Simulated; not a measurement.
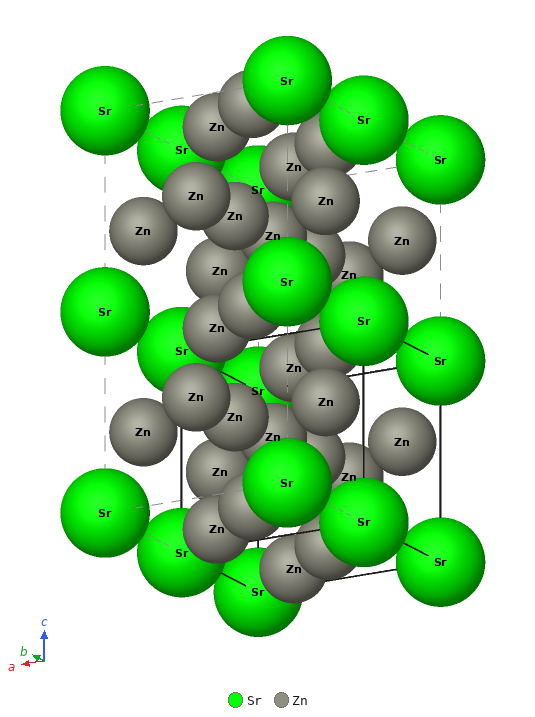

This spheres-only model is shown from a general direction. The structure is repeated 1×2×2 times; solid lines mark one conventional unit cell. Cell: a = 5.560 Å, b = 5.560 Å, c = 4.258 Å, α = 90.00°, β = 90.00°, γ = 120.00°.

Characterise what is shown.

- It has the composition SrZn₅.
- The lattice is primitive hexagonal and the space group P6/mmm (No. 191).
- Prototype: CaCu₅ type.
- It has 6 atoms to the cell (1 Sr, 5 Zn).
- About every Sr there are 18 Zn at about 3.2 to 3.5 Å. Zn takes two kinds of site: 2c with six Zn and three Sr (about 2.7 Å to Zn, 3.2 Å to Sr); 3g with eight Zn and four Sr (about 2.7 to 2.8 Å to Zn, 3.5 Å to Sr).

The structure comes from a structure listed in the Materials Project. What is shown is the relaxed result from DFT PBE, scalar-relativistic, plane waves, PAW.

Run time: the PBE cell relaxation behind this (6 atoms in its input) took 4 min of wall time on one thread of Arm Neoverse V1, with a peak memory of 0.66 GiB. The host was shared, so the time is rough. The program was a development build.
